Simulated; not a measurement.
## Geometry relaxation of TaN (part 1 of 2)

TaN (P6₃/mmc, 4 atoms in the cell), computed with DFT PBE, scalar-relativistic, plane waves, PAW, no spin polarisation.

The structure derives from an entry of the Crystallography Open Database. It belongs to a series of runs on one base structure; here: uniaxial strain along c, a, b and atoms relaxed: +6.0 %.

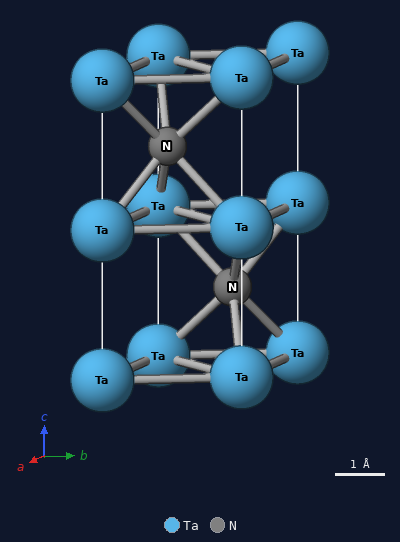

Figure 1. The starting structure (ball-and-stick view of the cell of the calculation, seen slightly off an axis).

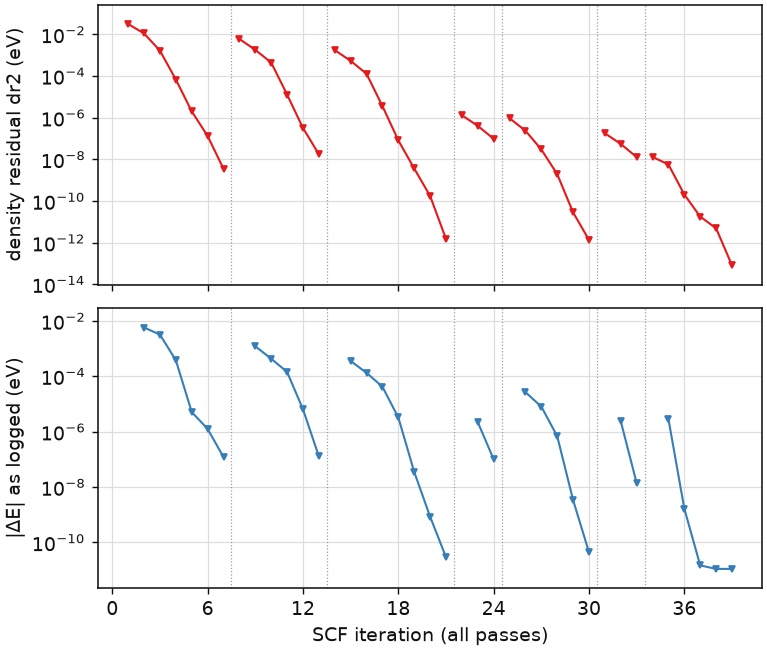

Figure 2. Convergence of the self-consistent field: density residual dr2 and size of the energy change against the SCF iteration. The dotted lines part the SCF passes of the relaxation: geometry steps, rejected trials and re-solves on a re-selected basis. The 7 passes take 3 to 8 iterations each, 39 in all.

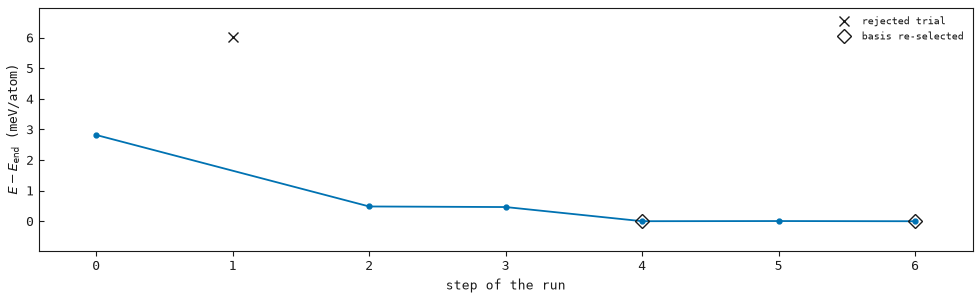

Figure 3. Progress of the relaxation, step by step (the first geometry is step 0 here and step 1 in the log).

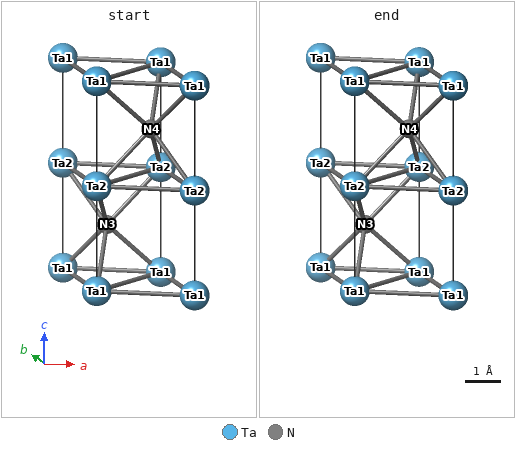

Figure 4. Before (left) and after (right) the relaxation, at one scale (ball-and-stick view of the cell of the calculation, seen slightly off an axis). The energy falls by 2.8 meV per atom in 4 geometry steps. All forces vanish by symmetry, so only the cell relaxes. The pressure goes from −9.40 to −13.34 GPa. The line search rejected the trial step at point 1 (counted from 0) and went back. 1 further SCF at an unchanged geometry re-selected the plane-wave basis for the new cell. No atom moves by more than 0.005 Å relative to the cell. Cell: a = b 2.873 → 2.894 Å (+0.7 %), c stays at 6.270 Å. Volume +1.4 %. Among the contacts that change: Ta1–Ta1 2.873 → 2.894 Å, Ta1–N3 2.282 → 2.291 Å. The space group stays P6_3/mmc (No. 194). The energy change given includes the shifts at the re-selections in mid-walk, which come without any move. A last SCF at the same geometry on a re-selected plane-wave basis shifts the energy by next to nothing (0.0 meV per atom). (Atoms are counted from 1 in the order of the input.)

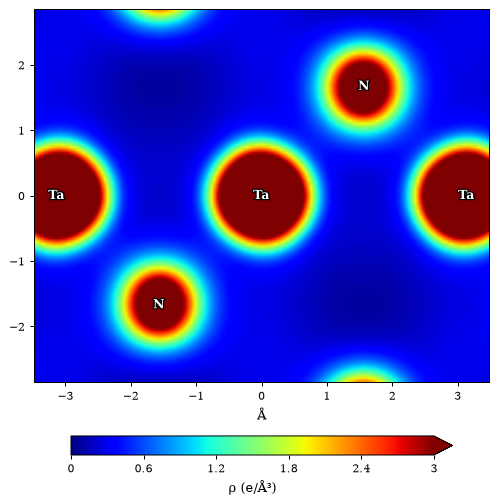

Figure 5. Valence electron density on the (110) plane of the conventional cell. Ta–N (2.29 Å): ρ is about 0.46 e/Å³ halfway. Away from the nuclei the density in this plane falls to 0.08 e/Å³ at its lowest. The fields are those of the smooth PAW valence density.

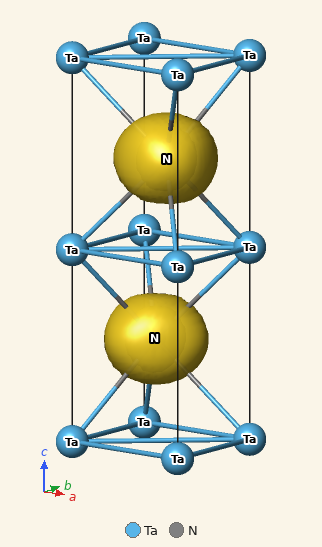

Figure 6. Isosurface of the ELF at 0.75 (yellow), seen slightly off an axis. Core shells and regions of very low density are left out. Sticks mark near contacts. The outline is the cell set on symmetry axes. Values along some short contacts: Ta–N (2.29 Å): the ELF is about 0.15 at the midpoint (a polar contact without a shared pair, in a metal). Ta–Ta (2.89 Å): the ELF is about 0.30 at the midpoint; no localised pair between them.

The input that produced these results follows, with the program's output.

Input:
```yaml
crystal:
  lattice:
    - [2.873344772, 0.0, 0.0]
    - [-1.436672386, 2.4883895664, 0.0]
    - [0.0, 0.0, 6.2697362409]
  atoms:
    - { symbol: Ta, position: [0.0, 0.0, 0.0] }
    - { symbol: Ta, position: [0.0, 0.0, 0.5] }
    - { symbol: "N", position: [0.3333333333, 0.6666666667, 0.25] }
    - { symbol: "N", position: [0.6666666667, 0.3333333333, 0.75] }
basis:
  ecutwfc: 420
kpoints:
  mp_grid: { grid: [24, 24, 10] }
hamiltonian:
  xc: pbe
scf:
  occupations: { method: gaussian, width: 0.1 }
output:
  forces: true
  stress: true
  eigenvalues: true
  write_density: true
  write_potential: true
  elf: true
  volumetric_format: npy
relax:
  adjacent_minimum: "off"
  f_tol: 0.008
  max_steps: 40
  cell: { stress_tol: 0.015, fix: [c, angles] }
```

Command:
```bash
dft run input.yaml --threads 1 --pin off --max-ram 2560MiB --backend cpu --events-out ev --progress --plain --runs-dir out
```

What the program printed:
```
Warning: crystal.symmetry: narrowed to the stabiliser of the fixed cell quantities (relax.cell.fix) — unitary ops 24 → 8. The narrowing is safe, since a smaller group never makes results wrong: the run goes on under it, on as many k-points as the starting group would need, or more. Excluded: 16 operations that would move a fixed cell quantity at a test strain (relax.cell.fix fixes c, alpha, beta, gamma). The cell can leave their symmetry as it relaxes.
Engine: dft, x86_64-unknown-linux-gnu
Pseudopotentials: kind: paw
Pseudopotential: Ta, paw, valence charge 13, recommended cutoff 420 eV (normal), Ta.paw
Pseudopotential: N, paw, valence charge 5, recommended cutoff 420 eV (normal), N.paw
Functional definition: PBE
  parameter kappa = 0.804
  parameter beta = 0.06672455060314922
  exchange = pbe_x(kappa = kappa, mu = beta*pi^2/3)
  correlation = pbe_c(beta = beta)
Crystal: 4 atoms, lattice volume = 44.829 Å³
Basis set: ecut = 420 eV, 897 PW (Γ), exchange–correlation on 40×40×90 points (8 copies of the dense FFT grid, shifted against one another)
Bands: 22, of which v1, the nominal top of the filled ones, is band 18 counted from 1 (17 counted from 0)
Symmetry: 8 space group operations
k-points: 942 of 5760
Non-local potential: Ta, projectors of the file, l = 0: 3, l = 1: 2, l = 2: 2, l = 3: 1
Non-local potential: N, projectors of the file, l = 0: 2, l = 1: 2, l = 2: 1
PAW form: soft (Blöchl's): semilocal exchange-correlation on the pseudo side does not see the compensation charge
PAW one-centre angular grid: Ta, 590 points (default); XC on 64 Gauss nodes
PAW one-centre angular grid: N, 110 points (default); XC on 64 Gauss nodes
Initial density: superposition of atomic densities (neutral atoms: chi_scale 0, normalization atom), corrected by the library's trained network
Initial wavefunctions: pseudopotential atomic-orbital guess
Functional: x = pbe(κ = 0.804, μ = 0.2195149727645171), c = pbe(β = 0.06672455060314922)
SCF iter   1: F=—  HF=-20635.856926 eV  |F-HF|=—  |Δ(HF+E_count)|=         —  Δρ=7.54e-3  dr2=3.10e-2  ethr=1.77e-3  ⟨swp⟩=5.1  Hψ=92581  notcnv=0
preconditioner: auto → Kerker (q_TF=auto, 2.630 Å⁻¹)  [metal: Δε(μ)=0.016 eV  Ē_g=9.001 eV  σ=0.100 eV  W_gap=0.09  n_scr=10 (ndim 8)  ℏωp=24.8 eV  f_vac=0.000  D(μ)=0.79/eV (n_scr^D=2)]
SCF iter   2: F=—  HF=-20635.851225 eV  |F-HF|=—  |Δ(HF+E_count)|=   5.70e-3  Δρ=4.69e-3  dr2=1.09e-2  ethr=8.61e-5  ⟨swp⟩=1.0  Hψ=28272  notcnv=0
SCF iter   3: F=—  HF=-20635.848048 eV  |F-HF|=—  |Δ(HF+E_count)|=   3.18e-3  Δρ=1.57e-3  dr2=1.62e-3  ethr=3.03e-5  ⟨swp⟩=2.1  Hψ=29104  notcnv=0
SCF iter   4: F=—  HF=-20635.847673 eV  |F-HF|=—  |Δ(HF+E_count)|=   3.74e-4  Δρ=4.64e-4  dr2=6.68e-5  ethr=4.49e-6  ⟨swp⟩=2.1  Hψ=28482  notcnv=0
SCF iter   5: F=—  HF=-20635.847679 eV  |F-HF|=—  |Δ(HF+E_count)|=   5.06e-6  Δρ=8.28e-5  dr2=1.98e-6  ethr=1.86e-7  ⟨swp⟩=2.6  Hψ=33678  notcnv=0
SCF iter   6: F=—  HF=-20635.847680 eV  |F-HF|=—  |Δ(HF+E_count)|=   1.24e-6  Δρ=1.97e-5  dr2=1.30e-7  ethr=5.51e-9  ⟨swp⟩=2.1  Hψ=27636  notcnv=0
SCF iter   7: F=-20635.847680 eV  HF=-20635.847680 eV  |F-HF|=6.04e-10  |Δ(HF+E_count)|=   1.19e-7  Δρ=3.12e-6  dr2=3.44e-9  ethr=2.78e-10  ⟨swp⟩=8.5  Hψ=127799  notcnv=0
the search or the solves at the SCF's close seem to have found levels that the self-consistency loop had missed (the run counts 2). By its estimate they hold under 1e-12 electrons; where the run keeps them, the occupations were computed again with them
SCF 1 converged in 7 iterations: F = -20635.847680 eV  dr2 = 3.44e-9
  greatest PAW one-centre occupation: 0.999 electrons in one spin orbital (limit 2), on the Ta atom at site 1 (counted from 0), in its partial waves of l = 0
relax step   1: F+E_penalty+E_count = -20635.84767987 eV  Δ(F+E_penalty+E_count) = +0.000e0 eV  max|allowed force component| = 8.790e-9 eV/Å  Δτ_max = 0.0000 Å  P = -9.403 GPa  Ω = 44.829 Å³  fix = [c, alpha, beta, gamma]  reactions: c -39.509 GPa; gamma +0.000 GPa/rad  (7 SCF iters, dr2 threshold 1.00e-7 eV, accepted)
Crystal: 4 atoms, lattice volume = 46.348 Å³
Basis set: ecut = 420 eV, 921 PW (Γ), exchange–correlation on 40×40×90 points (8 copies of the dense FFT grid, shifted against one another)
Initial density: handed on by an earlier stage of this run
Initial wavefunctions: those handed on with the density
iter 1 solved again at ethr=1.58e-5 eV; its pass at ethr=3.10e-3 eV (dr2=5.70e-3 eV) is discarded
SCF iter   1: F=—  HF=-20635.836630 eV  |F-HF|=—  |Δ(HF+E_count)|=         —  Δρ=3.60e-3  dr2=5.95e-3  ethr=1.58e-5  ⟨swp⟩=1.6  Hψ=136924  notcnv=0
preconditioner: auto → Kerker (q_TF=auto, 2.616 Å⁻¹)  [metal: Δε(μ)=0.006 eV  Ē_g=8.773 eV  σ=0.100 eV  W_gap=0.03  n_scr=10 (ndim 8)  ℏωp=24.4 eV  f_vac=0.000  D(μ)=0.87/eV (n_scr^D=2)]
SCF iter   2: F=—  HF=-20635.835425 eV  |F-HF|=—  |Δ(HF+E_count)|=   1.20e-3  Δρ=1.58e-3  dr2=1.77e-3  ethr=1.58e-5  ⟨swp⟩=2.0  Hψ=27990  notcnv=0
SCF iter   3: F=—  HF=-20635.834999 eV  |F-HF|=—  |Δ(HF+E_count)|=   4.26e-4  Δρ=8.08e-4  dr2=4.37e-4  ethr=4.92e-6  ⟨swp⟩=2.1  Hψ=27146  notcnv=0
SCF iter   4: F=—  HF=-20635.834857 eV  |F-HF|=—  |Δ(HF+E_count)|=   1.42e-4  Δρ=1.75e-4  dr2=1.27e-5  ethr=1.21e-6  ⟨swp⟩=2.0  Hψ=30081  notcnv=0
SCF iter   5: F=—  HF=-20635.834863 eV  |F-HF|=—  |Δ(HF+E_count)|=   6.38e-6  Δρ=3.07e-5  dr2=3.15e-7  ethr=1.11e-9  ⟨swp⟩=8.5  Hψ=163092  notcnv=0
SCF iter   6: F=-20635.834863 eV  HF=-20635.834863 eV  |F-HF|=3.06e-9  |Δ(HF+E_count)|=   1.27e-7  Δρ=6.41e-6  dr2=1.74e-8  ethr=8.76e-10  ⟨swp⟩=6.3  Hψ=137910  notcnv=0
SCF 2 converged in 6 iterations: F = -20635.834863 eV  dr2 = 1.74e-8
relax step   2: F+E_penalty+E_count = -20635.83486345 eV  Δ(F+E_penalty+E_count) = +1.282e-2 eV  max|allowed force component| = 6.744e-9 eV/Å  Δτ_max = 0.0000 Å  P = -18.320 GPa  Ω = 46.348 Å³  energy of the carried Pulay correction = -4.011e-3 eV  fix = [c, alpha, beta, gamma]  (6 SCF iters, dr2 threshold 4.00e-7 eV, rejected (line search))
Crystal: 4 atoms, lattice volume = 45.491 Å³
Basis set: ecut = 420 eV, 909 PW (Γ), exchange–correlation on 40×40×90 points (8 copies of the dense FFT grid, shifted against one another)
iter 1 solved again at ethr=4.55e-6 eV; its pass at ethr=3.10e-3 eV (dr2=1.64e-3 eV) is discarded
SCF iter   1: F=—  HF=-20635.857551 eV  |F-HF|=—  |Δ(HF+E_count)|=         —  Δρ=1.97e-3  dr2=1.72e-3  ethr=4.55e-6  ⟨swp⟩=1.9  Hψ=136976  notcnv=0
preconditioner: auto → Kerker (q_TF=auto, 2.624 Å⁻¹)  [metal: Δε(μ)=0.018 eV  Ē_g=8.876 eV  σ=0.100 eV  W_gap=0.10  n_scr=10 (ndim 8)  ℏωp=24.6 eV  f_vac=0.000  D(μ)=0.80/eV (n_scr^D=2)]
SCF iter   2: F=—  HF=-20635.857198 eV  |F-HF|=—  |Δ(HF+E_count)|=   3.53e-4  Δρ=8.76e-4  dr2=5.29e-4  ethr=4.55e-6  ⟨swp⟩=2.0  Hψ=28014  notcnv=0
SCF iter   3: F=—  HF=-20635.857066 eV  |F-HF|=—  |Δ(HF+E_count)|=   1.32e-4  Δρ=4.42e-4  dr2=1.26e-4  ethr=1.47e-6  ⟨swp⟩=2.2  Hψ=27644  notcnv=0
SCF iter   4: F=—  HF=-20635.857025 eV  |F-HF|=—  |Δ(HF+E_count)|=   4.14e-5  Δρ=9.57e-5  dr2=3.56e-6  ethr=3.50e-7  ⟨swp⟩=2.0  Hψ=30092  notcnv=0
SCF iter   5: F=—  HF=-20635.857028 eV  |F-HF|=—  |Δ(HF+E_count)|=   3.23e-6  Δρ=1.58e-5  dr2=8.06e-8  ethr=9.89e-9  ⟨swp⟩=2.8  Hψ=37454  notcnv=0
SCF iter   6: F=—  HF=-20635.857028 eV  |F-HF|=—  |Δ(HF+E_count)|=   3.49e-8  Δρ=2.94e-6  dr2=3.58e-9  ethr=2.24e-10  ⟨swp⟩=2.5  Hψ=30251  notcnv=0
SCF iter   7: F=—  HF=-20635.857028 eV  |F-HF|=—  |Δ(HF+E_count)|=  8.44e-10  Δρ=6.24e-7  dr2=1.73e-10  ethr=9.93e-12  ⟨swp⟩=2.0  Hψ=28098  notcnv=0
SCF iter   8: F=-20635.857028 eV  HF=-20635.857028 eV  |F-HF|=3.64e-12  |Δ(HF+E_count)|=  2.91e-11  Δρ=8.34e-8  dr2=1.49e-12  ethr=1.00e-12  ⟨swp⟩=4.2  Hψ=103740  notcnv=0
SCF 3 converged in 8 iterations: F = -20635.857028 eV  dr2 = 1.49e-12
relax step   3: F+E_penalty+E_count = -20635.85702812 eV  Δ(F+E_penalty+E_count) = -9.348e-3 eV  max|allowed force component| = 3.949e-9 eV/Å  Δτ_max = 0.0000 Å  P = -13.491 GPa  Ω = 45.491 Å³  energy of the carried Pulay correction = -1.765e-3 eV  fix = [c, alpha, beta, gamma]  reactions: c -40.074 GPa; gamma +0.000 GPa/rad  (8 SCF iters, accepted)
Crystal: 4 atoms, lattice volume = 45.468 Å³
iter 1 solved again at ethr=3.59e-9 eV; its pass at ethr=3.10e-3 eV (dr2=1.29e-6 eV) is discarded
```

Run time: the PBE cell relaxation behind this (4 atoms in its input) took 2.7 min on one thread of Intel Xeon Platinum 8559C (Emerald Rapids), with a peak memory of 1 GiB. The host was shared, so the time is rough. The program was a development build.
